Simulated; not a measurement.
SiC: geometry relaxation (part 1 of 4)

- system: SiC (14 atoms in the cell)
- method: DFT PBEsol, scalar-relativistic, plane waves, PAW, spin-polarised

The structure derives from an entry of the Crystallography Open Database. The run did not end well. It belongs to a series of runs on one base structure; here: cluster of 14 atoms cut as a sphere about cell point 3/8, atoms shaken. Figures and captions count atoms from 1; the log counts them from 0 in places.

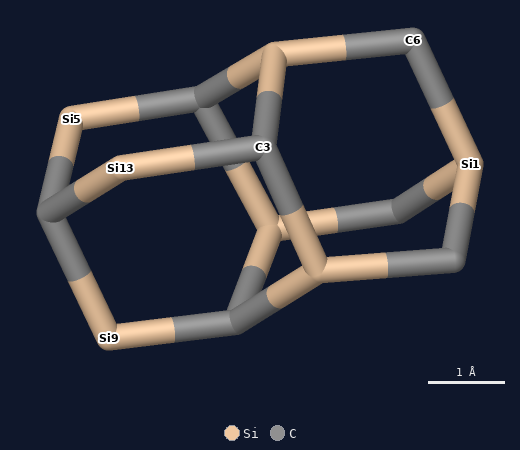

Figure 1. The starting structure (stick view of the molecule without its box, seen at a tilt; atoms are numbered from 1 in the order of the input). An atom can appear more than once, as a periodic image.

What the run reported

- outcome: not converged
- hardware: 4 threads of Arm Neoverse V2, 24 GiB of memory available, shared host
- wall time: 12 min (CPU time 45 min)
- peak memory: 2 GiB

The run did not converge: “geometry relaxation did not converge after 40 steps: max|allowed force component| = 1.04e-1 eV/Å (threshold 3.0e-2). Raise `relax.max_steps` over both its present limit and 40, loosen `relax.f_tol`, or start from a geometry closer to equilibrium …” Its last values aren't those of a finished run. Warnings of the run: starting moments were lost or changed.

Input
```yaml
crystal:
  lattice:
    - [13.9, 0.0, 0.0]
    - [0.0, 14.2, 0.0]
    - [0.0, 0.0, 14.5]
  atoms:
    - { symbol: Si, position: [0.3801501872, 0.3832825179, 0.3879439797], spin: 0.4 }
    - { symbol: C, position: [0.4626314099, 0.462006316, 0.3118355587], spin: 0.4 }
    - { symbol: C, position: [0.4561777649, 0.4577723058, 0.6132008913], spin: 0.4 }
    - { symbol: Si, position: [0.3831188305, 0.5324971031, 0.5301887509], spin: 0.4 }
    - { symbol: Si, position: [0.6907686881, 0.5380239949, 0.5347435345], spin: 0.4 }
    - { symbol: C, position: [0.4596588828, 0.3102341097, 0.4637949093], spin: 0.4 }
    - { symbol: C, position: [0.4648643131, 0.6191422631, 0.4679801083], spin: 0.4 }
    - { symbol: Si, position: [0.5400720808, 0.3857512294, 0.5338573688], spin: 0.4 }
    - { symbol: Si, position: [0.5372665865, 0.6904978749, 0.53259858], spin: 0.4 }
    - { symbol: C, position: [0.3042396093, 0.4618992451, 0.4599142974], spin: 0.4 }
    - { symbol: C, position: [0.6198080914, 0.4620581706, 0.4685993905], spin: 0.4 }
    - { symbol: Si, position: [0.5309952836, 0.5351650332, 0.3815425202], spin: 0.4 }
    - { symbol: Si, position: [0.5370538538, 0.5409010232, 0.6827922315], spin: 0.4 }
    - { symbol: C, position: [0.6174182794, 0.6170756294, 0.6117065902], spin: 0.4 }
basis:
  ecutwfc: 420
kpoints:
  mp_grid: { grid: [1, 1, 1] }
hamiltonian:
  xc: pbesol
scf:
  occupations: { method: gaussian, width: 0.05 }
  lower_state_search: "off"
output:
  forces: true
  eigenvalues: true
  populations: true
  write_density: true
  write_potential: true
  elf: true
  volumetric_format: npy
magnetization:
  spin_polarized: true
relax:
  adjacent_minimum: "off"
  f_tol: 0.03
  max_steps: 40
```

Run as:
```bash
dft run input.yaml --threads 4 --pin off --max-ram 11264MiB --backend cpu --events-out ev --progress --plain --runs-dir out
```

What the program printed
```
Engine: dft, aarch64-unknown-linux-gnu
Pseudopotentials: kind: paw
Pseudopotential: Si, paw, valence charge 4, recommended cutoff 420 eV (normal), Si.paw
Pseudopotential: C, paw, valence charge 4, recommended cutoff 420 eV (normal), C.paw
Functional definition: PBEsol
  exchange = pbesol_x
  correlation = pbesol_c
Crystal: 14 atoms, lattice volume = 2862.010 Å³
Basis set: ecut = 420 eV, 55969 PW (Γ), exchange–correlation on 192×192×200 points (8 copies of the dense FFT grid, shifted against one another)
Bands: 45, of which v1, the nominal top of the filled ones, is band 28 counted from 1 (27 counted from 0)
Symmetry: 1 space group operations
Space group: P1 (ITA 1), of the structure as read, at distance tolerance 1.4e-4 Å
Magnetic group: BNS 1.1 (UNI 1), of the structure as read, at distance tolerance 1.4e-4 Å
k-points: 1
Non-local potential: Si, projectors of the file, l = 0: 2, l = 1: 2, l = 2: 2
Non-local potential: C, projectors of the file, l = 0: 2, l = 1: 2, l = 2: 1
PAW form: soft (Blöchl's): semilocal exchange-correlation on the pseudo side does not see the compensation charge
PAW frozen core: Si, regenerated for the run's functional, and the local potential with it (the file was generated under x = pbe(κ = 0.804, μ = 0.2195149727645171), c = pbe(β = 0.06672455060314922))
PAW frozen core: C, regenerated for the run's functional, and the local potential with it (the file was generated under x = pbe(κ = 0.804, μ = 0.2195149727645171), c = pbe(β = 0.06672455060314922))
PAW one-centre angular grid: Si, 110 points (default); XC on 64 Gauss nodes
PAW one-centre angular grid: C, 110 points (default); XC on 64 Gauss nodes
Initial density: superposition of atomic densities (neutral atoms: chi_scale 0, normalization atom)
Starting moments: Σ|m| = 5.6 μB on 14 of 14 sites
Initial wavefunctions: pseudopotential atomic-orbital guess
Functional: x = pbesol(κ = 0.804, μ = 0.12345679012345678), c = pbesol(β = 0.046)
SCF iter   1: F=—  HF=-6065.526276 eV  |F-HF|=—  |Δ(HF+E_count)|=         —  Δρ=2.06e-2 (↑1.78e-2 ↓2.06e-2)  dr2=9.65e1  dr2_m=3.81e-1  M=2.000 μB ∫|m|=2.057 μB  β_m=0.30  ethr=3.10e-3  ⟨swp⟩=9.0  Hψ=540  notcnv=0  defer=11
preconditioner: auto → Resta (q_TF=auto, 1.416 Å⁻¹)  ε∞=1.4  [insulator: Δε(μ)=0.395 eV  Ē_g=7.414 eV  σ=0.050 eV  W_gap=1.00  n_scr=138 (ndim 8)  ℏωp=4.5 eV  f_vac=0.812  D(μ)=0.00/eV (n_scr^D=0)  ε∞_Penn≈1.4  vacuum switching on, ρ_ref=4.0e-3 e/Å³]
spin=Collinear: Resta preconditioning applied to the charge; magnetization (m = ρ↑ − ρ↓) channel mixes plain (no charge-response kernel on spin).
SCF iter   2: F=—  HF=-6064.915502 eV  |F-HF|=—  |Δ(HF+E_count)|=   6.11e-1  Δρ=1.76e-2 (↑1.76e-2 ↓1.65e-2)  dr2=1.92e2  dr2_m=2.03e-1  M=2.000 μB ∫|m|=2.018 μB  β_m=0.30  ethr=3.10e-3  ⟨swp⟩=5.0  Hψ=284  notcnv=0  defer=22
SCF iter   3: F=—  HF=-6056.835436 eV  |F-HF|=—  |Δ(HF+E_count)|=    8.08e0  Δρ=1.31e-2 (↑1.28e-2 ↓1.31e-2)  dr2=8.73e1  dr2_m=1.55e-1  M=1.001 μB ∫|m|=1.085 μB  β_m=0.30  ethr=3.10e-3  ⟨swp⟩=5.0  Hψ=253  notcnv=0  defer=16
SCF iter   4: F=—  HF=-6049.950161 eV  |F-HF|=—  |Δ(HF+E_count)|=    6.89e0  Δρ=4.82e-3 (↑4.82e-3 ↓4.51e-3)  dr2=2.14e0  dr2_m=9.31e-2  M=2.015 μB ∫|m|=2.046 μB  β_m=0.30  ethr=3.10e-3  ⟨swp⟩=3.0  Hψ=190  notcnv=0  defer=15
SCF iter   5: F=—  HF=-6049.795000 eV  |F-HF|=—  |Δ(HF+E_count)|=   1.55e-1  Δρ=3.78e-3 (↑3.78e-3 ↓3.43e-3)  dr2=2.43e0  dr2_m=7.17e-2  M=1.958 μB ∫|m|=2.010 μB  β_m=0.30  ethr=3.10e-3  ⟨swp⟩=2.5  Hψ=124  notcnv=0  defer=14
SCF iter   6: F=—  HF=-6050.223057 eV  |F-HF|=—  |Δ(HF+E_count)|=   4.28e-1  Δρ=5.29e-3 (↑4.84e-3 ↓5.29e-3)  dr2=9.01e0  dr2_m=4.82e-2  M=1.975 μB ∫|m|=2.032 μB  β_m=0.30  ethr=3.10e-3  ⟨swp⟩=3.0  Hψ=129  notcnv=0  defer=14
SCF iter   7: F=—  HF=-6049.656135 eV  |F-HF|=—  |Δ(HF+E_count)|=   5.67e-1  Δρ=1.99e-3 (↑1.48e-3 ↓1.99e-3)  dr2=5.71e-1  dr2_m=3.09e-2  M=2.000 μB ∫|m|=2.081 μB  β_m=0.30  ethr=3.10e-3  ⟨swp⟩=3.0  Hψ=126  notcnv=0  defer=14
SCF iter   8: F=—  HF=-6049.655464 eV  |F-HF|=—  |Δ(HF+E_count)|=   6.71e-4  Δρ=1.82e-3 (↑1.82e-3 ↓9.00e-4)  dr2=2.92e-1  dr2_m=3.16e-2  M=1.999 μB ∫|m|=2.194 μB  β_m=0.30  ethr=1.02e-3  ⟨swp⟩=2.0  Hψ=83  notcnv=0  defer=15
SCF iter   9: F=—  HF=-6049.666409 eV  |F-HF|=—  |Δ(HF+E_count)|=   1.09e-2  Δρ=1.32e-3 (↑8.05e-4 ↓1.32e-3)  dr2=1.38e-1  dr2_m=2.09e-2  M=2.000 μB ∫|m|=2.249 μB  β_m=0.30  ethr=5.21e-4  ⟨swp⟩=2.0  Hψ=84  notcnv=0  defer=15
SCF iter  10: F=—  HF=-6049.673019 eV  |F-HF|=—  |Δ(HF+E_count)|=   6.61e-3  Δρ=9.61e-4 (↑9.61e-4 ↓8.99e-4)  dr2=1.18e-2  dr2_m=2.13e-2  M=2.000 μB ∫|m|=2.357 μB  β_m=0.30  ethr=2.46e-4  ⟨swp⟩=1.0  Hψ=75  notcnv=0  defer=15
SCF iter  11: F=—  HF=-6049.685903 eV  |F-HF|=—  |Δ(HF+E_count)|=   1.29e-2  Δρ=8.72e-4 (↑8.72e-4 ↓8.39e-4)  dr2=2.31e-3  dr2_m=1.88e-2  M=2.000 μB ∫|m|=2.459 μB  β_m=0.30  ethr=2.10e-5  ⟨swp⟩=2.5  Hψ=129  notcnv=0  defer=15
SCF iter  12: F=—  HF=-6049.697970 eV  |F-HF|=—  |Δ(HF+E_count)|=   1.21e-2  Δρ=8.60e-4 (↑8.60e-4 ↓8.29e-4)  dr2=1.22e-3  dr2_m=1.85e-2  M=2.000 μB ∫|m|=2.564 μB  β_m=0.30  ethr=4.12e-6  ⟨swp⟩=2.0  Hψ=126  notcnv=0  defer=15
SCF iter  13: F=—  HF=-6049.709758 eV  |F-HF|=—  |Δ(HF+E_count)|=   1.18e-2  Δρ=8.57e-4 (↑8.57e-4 ↓8.09e-4)  dr2=2.59e-3  dr2_m=1.80e-2  M=2.000 μB ∫|m|=2.669 μB  β_m=0.30  ethr=2.19e-6  ⟨swp⟩=2.0  Hψ=145  notcnv=0  defer=15
SCF iter  14: F=—  HF=-6049.721223 eV  |F-HF|=—  |Δ(HF+E_count)|=   1.15e-2  Δρ=8.64e-4 (↑8.64e-4 ↓8.25e-4)  dr2=2.92e-3  dr2_m=1.85e-2  M=2.000 μB ∫|m|=2.776 μB  β_m=0.30  ethr=2.19e-6  ⟨swp⟩=2.0  Hψ=129  notcnv=0  defer=15
SCF iter  15: F=—  HF=-6049.732430 eV  |F-HF|=—  |Δ(HF+E_count)|=   1.12e-2  Δρ=8.27e-4 (↑8.10e-4 ↓8.27e-4)  dr2=9.00e-4  dr2_m=1.75e-2  M=2.000 μB ∫|m|=2.875 μB  β_m=0.30  ethr=2.19e-6  ⟨swp⟩=2.0  Hψ=129  notcnv=0  defer=15
Mixer restart at iter 15: flushing history
spin-set hold released at iteration 15 (site moments' squared step at or under half its running peak, from the soft ceiling on): the magnetisation degrees of freedom join the quasi-Newton model from the next iteration; the mixer history was flushed
SCF iter  16: F=—  HF=-6049.743919 eV  |F-HF|=—  |Δ(HF+E_count)|=   1.15e-2  Δρ=8.94e-4 (↑8.94e-4 ↓7.99e-4)  dr2=7.32e-3  dr2_m=1.84e-2  M=2.000 μB ∫|m|=2.986 μB  β_m=0.65  ethr=1.61e-6  ⟨swp⟩=2.0  Hψ=144  notcnv=0  defer=15
SCF iter  17: F=—  HF=-6049.773053 eV  |F-HF|=—  |Δ(HF+E_count)|=   2.91e-2  Δρ=1.04e-3 (↑8.17e-4 ↓1.04e-3)  dr2=1.59e-1  dr2_m=1.54e-2  M=2.000 μB ∫|m|=3.161 μB  β_m=0.48  ethr=1.61e-6  ⟨swp⟩=3.5  Hψ=185  notcnv=0  defer=15  recentre
SCF iter  18: F=—  HF=-6049.770329 eV  |F-HF|=—  |Δ(HF+E_count)|=   2.72e-3  Δρ=8.32e-4 (↑7.78e-4 ↓8.32e-4)  dr2=2.00e-2  dr2_m=1.58e-2  M=2.000 μB ∫|m|=3.204 μB  β_m=0.12  ethr=1.61e-6  ⟨swp⟩=3.5  Hψ=194  notcnv=0  defer=15
SCF iter  19: F=—  HF=-6049.783178 eV  |F-HF|=—  |Δ(HF+E_count)|=   1.28e-2  Δρ=8.17e-4 (↑8.17e-4 ↓6.91e-4)  dr2=6.18e-3  dr2_m=1.46e-2  M=2.000 μB ∫|m|=3.346 μB  β_m=0.29  ethr=1.61e-6  ⟨swp⟩=2.0  Hψ=134  notcnv=0  defer=15
SCF iter  20: F=—  HF=-6049.812926 eV  |F-HF|=—  |Δ(HF+E_count)|=   2.97e-2  Δρ=5.78e-4 (↑5.63e-4 ↓5.78e-4)  dr2=2.62e-3  dr2_m=8.12e-3  M=2.000 μB ∫|m|=3.640 μB  β_m=0.19  ethr=1.61e-6  ⟨swp⟩=3.0  Hψ=183  notcnv=0  defer=15
SCF iter  21: F=—  HF=-6049.829726 eV  |F-HF|=—  |Δ(HF+E_count)|=   1.68e-2  Δρ=3.45e-4 (↑3.45e-4 ↓3.22e-4)  dr2=1.01e-3  dr2_m=2.78e-3  M=2.000 μB ∫|m|=3.866 μB  β_m=0.49  ethr=1.61e-6  ⟨swp⟩=3.0  Hψ=206  notcnv=0  defer=15
SCF iter  22: F=—  HF=-6049.830992 eV  |F-HF|=—  |Δ(HF+E_count)|=   1.27e-3  Δρ=4.11e-4 (↑4.11e-4 ↓3.88e-4)  dr2=8.84e-3  dr2_m=3.67e-3  M=2.000 μB ∫|m|=4.281 μB  β_m=0.65  ethr=1.61e-6  ⟨swp⟩=3.5  Hψ=214  notcnv=0  defer=15  recentre
SCF iter  23: F=—  HF=-6049.836104 eV  |F-HF|=—  |Δ(HF+E_count)|=   5.11e-3  Δρ=2.04e-4 (↑2.04e-4 ↓1.78e-4)  dr2=8.38e-4  dr2_m=9.04e-4  M=2.000 μB ∫|m|=4.017 μB  β_m=0.72  ethr=1.61e-6  ⟨swp⟩=3.0  Hψ=203  notcnv=0  defer=15
SCF iter  24: F=—  HF=-6049.837577 eV  |F-HF|=—  |Δ(HF+E_count)|=   1.47e-3  Δρ=2.31e-4 (↑1.52e-4 ↓2.31e-4)  dr2=6.74e-3  dr2_m=6.21e-4  M=2.000 μB ∫|m|=4.040 μB  β_m=0.72  ethr=1.50e-6  ⟨swp⟩=2.0  Hψ=135  notcnv=0  defer=15
SCF iter  25: F=—  HF=-6049.839000 eV  |F-HF|=—  |Δ(HF+E_count)|=   1.42e-3  Δρ=1.57e-4 (↑1.57e-4 ↓1.51e-4)  dr2=4.51e-3  dr2_m=3.14e-4  M=2.000 μB ∫|m|=4.224 μB  β_m=0.55  ethr=1.50e-6  ⟨swp⟩=3.5  Hψ=187  notcnv=0  defer=15
SCF iter  26: F=—  HF=-6049.839142 eV  |F-HF|=—  |Δ(HF+E_count)|=   1.42e-4  Δρ=8.77e-5 (↑8.44e-5 ↓8.77e-5)  dr2=8.19e-4  dr2_m=1.43e-4  M=2.000 μB ∫|m|=4.206 μB  β_m=0.57  ethr=1.50e-6  ⟨swp⟩=2.0  Hψ=119  notcnv=0  defer=15
SCF iter  27: F=—  HF=-6049.839511 eV  |F-HF|=—  |Δ(HF+E_count)|=   3.68e-4  Δρ=1.15e-4 (↑1.15e-4 ↓5.88e-5)  dr2=1.63e-3  dr2_m=1.09e-4  M=2.000 μB ∫|m|=4.211 μB  β_m=0.44  ethr=1.46e-6  ⟨swp⟩=2.0  Hψ=120  notcnv=0  defer=15
SCF iter  28: F=—  HF=-6049.839605 eV  |F-HF|=—  |Δ(HF+E_count)|=   9.42e-5  Δρ=6.55e-5 (↑6.55e-5 ↓5.98e-5)  dr2=3.05e-4  dr2_m=7.76e-5  M=2.000 μB ∫|m|=4.225 μB  β_m=0.47  ethr=1.46e-6  ⟨swp⟩=2.5  Hψ=125  notcnv=0  defer=15
SCF iter  29: F=—  HF=-6049.839755 eV  |F-HF|=—  |Δ(HF+E_count)|=   1.50e-4  Δρ=8.05e-5 (↑8.05e-5 ↓3.64e-5)  dr2=3.96e-4  dr2_m=7.89e-5  M=2.000 μB ∫|m|=4.238 μB  β_m=0.48  ethr=5.45e-7  ⟨swp⟩=2.5  Hψ=141  notcnv=0  defer=15
SCF iter  30: F=—  HF=-6049.839879 eV  |F-HF|=—  |Δ(HF+E_count)|=   1.24e-4  Δρ=5.43e-5 (↑4.60e-5 ↓5.43e-5)  dr2=1.38e-4  dr2_m=5.70e-5  M=2.000 μB ∫|m|=4.247 μB  β_m=0.29  ethr=5.45e-7  ⟨swp⟩=2.0  Hψ=120  notcnv=0  defer=15
SCF iter  31: F=—  HF=-6049.840022 eV  |F-HF|=—  |Δ(HF+E_count)|=   1.43e-4  Δρ=7.40e-5 (↑7.40e-5 ↓3.19e-5)  dr2=3.24e-4  dr2_m=6.39e-5  M=2.000 μB ∫|m|=4.254 μB  β_m=0.19  ethr=2.47e-7  ⟨swp⟩=2.0  Hψ=121  notcnv=0  defer=15
SCF iter  32: F=—  HF=-6049.840173 eV  |F-HF|=—  |Δ(HF+E_count)|=   1.51e-4  Δρ=4.90e-5 (↑4.90e-5 ↓4.02e-5)  dr2=8.06e-5  dr2_m=4.64e-5  M=2.000 μB ∫|m|=4.269 μB  β_m=0.30  ethr=2.47e-7  ⟨swp⟩=2.0  Hψ=125  notcnv=0  defer=15
SCF iter  33: F=—  HF=-6049.840402 eV  |F-HF|=—  |Δ(HF+E_count)|=   2.29e-4  Δρ=4.26e-5 (↑4.10e-5 ↓4.26e-5)  dr2=2.95e-5  dr2_m=4.20e-5  M=2.000 μB ∫|m|=4.301 μB  β_m=0.47  ethr=1.44e-7  ⟨swp⟩=3.0  Hψ=184  notcnv=0  defer=15
SCF iter  34: F=—  HF=-6049.840480 eV  |F-HF|=—  |Δ(HF+E_count)|=   7.78e-5  Δρ=3.77e-5 (↑3.77e-5 ↓3.72e-5)  dr2=5.47e-5  dr2_m=3.22e-5  M=2.000 μB ∫|m|=4.307 μB  β_m=0.49  ethr=4.02e-8  ⟨swp⟩=39.5  Hψ=1186  notcnv=0
SCF iter  35: F=—  HF=-6049.840611 eV  |F-HF|=—  |Δ(HF+E_count)|=   1.31e-4  Δρ=3.37e-5 (↑2.14e-5 ↓3.37e-5)  dr2=9.04e-5  dr2_m=1.40e-5  M=2.000 μB ∫|m|=4.323 μB  β_m=0.54  ethr=5.26e-8  ⟨swp⟩=3.5  Hψ=198  notcnv=0
SCF iter  36: F=—  HF=-6049.840648 eV  |F-HF|=—  |Δ(HF+E_count)|=   3.70e-5  Δρ=2.01e-5 (↑2.01e-5 ↓2.01e-5)  dr2=2.62e-5  dr2_m=8.94e-6  M=2.000 μB ∫|m|=4.339 μB  β_m=0.59  ethr=5.26e-8  ⟨swp⟩=3.5  Hψ=182  notcnv=0
SCF iter  37: F=—  HF=-6049.840662 eV  |F-HF|=—  |Δ(HF+E_count)|=   1.38e-5  Δρ=1.57e-5 (↑1.57e-5 ↓1.41e-5)  dr2=2.38e-5  dr2_m=4.39e-6  M=2.000 μB ∫|m|=4.338 μB  β_m=0.60  ethr=4.02e-8  ⟨swp⟩=19.0  Hψ=827  notcnv=0
SCF iter  38: F=—  HF=-6049.840668 eV  |F-HF|=—  |Δ(HF+E_count)|=   6.17e-6  Δρ=1.47e-5 (↑1.47e-5 ↓1.39e-5)  dr2=4.85e-5  dr2_m=2.07e-6  M=2.000 μB ∫|m|=4.338 μB  β_m=0.49  ethr=4.02e-8  ⟨swp⟩=15.5  Hψ=784  notcnv=0
iter 39 did not close the SCF: its close was put off for a magnetic moment that had not settled (scf_convergence_deferred on its scf_iter line)
SCF iter  39: F=-6049.840663 eV  HF=-6049.840668 eV  |F-HF|=4.56e-6  |Δ(HF+E_count)|=   2.25e-7  Δρ=1.10e-5 (↑7.69e-6 ↓1.10e-5)  dr2=7.78e-6  dr2_m=1.59e-6  M=2.000 μB ∫|m|=4.338 μB  β_m=0.46  ethr=4.02e-8  ⟨swp⟩=11.5  Hψ=697  notcnv=0
SCF iter  40: F=-6049.840659 eV  HF=-6049.840670 eV  |F-HF|=1.11e-5  |Δ(HF+E_count)|=   2.80e-6  Δρ=7.27e-6 (↑7.27e-6 ↓5.13e-6)  dr2=1.27e-5  dr2_m=5.13e-7  M=2.000 μB ∫|m|=4.337 μB  ethr=1.39e-8  ⟨swp⟩=10.5  Hψ=673  notcnv=0
SCF 1 converged in 40 iterations: F = -6049.840659 eV  dr2 = 1.27e-5
```
